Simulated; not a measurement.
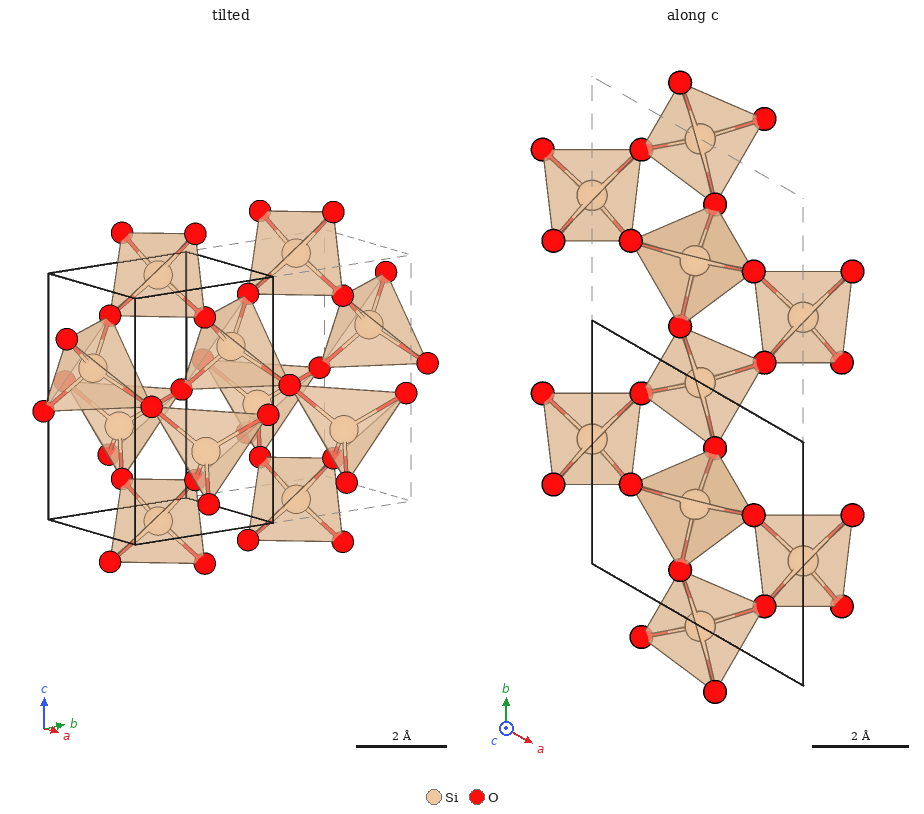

Structure drawing (polyhedral), viewed slightly off an axis and along the c axis. A block of 1×2×1 cells is shown, with one conventional unit cell in solid outline. A few atoms beyond the faces are included. Cell: a = 5.080 Å, b = 5.080 Å, c = 5.559 Å, α = 90.00°, β = 90.00°, γ = 120.00°.

The structure is one of SiO₂. Space group P3_221 (No. 154), lattice primitive hexagonal. There are 9 atoms in the cell: 3 Si, 6 O. The polyhedra are SiO4 tetrahedra; they share corners. Si is surrounded by four O in a tetrahedral arrangement at about 1.6 Å. O bonds to two Si in a bent arrangement at about 1.6 Å. The bonds build a three-dimensional framework.

It goes back to a measured structure from the Crystallography Open Database. The atoms were relaxed in a fixed cell with the program, DFT PBEsol, scalar-relativistic, plane waves, PAW.

Run time: the PBEsol relaxation behind this (9 atoms in its input) took 27 s of wall time on 2 threads of Arm Neoverse V1, with a peak memory of 0.39 GiB. The host was shared with other jobs. The program was a development build.
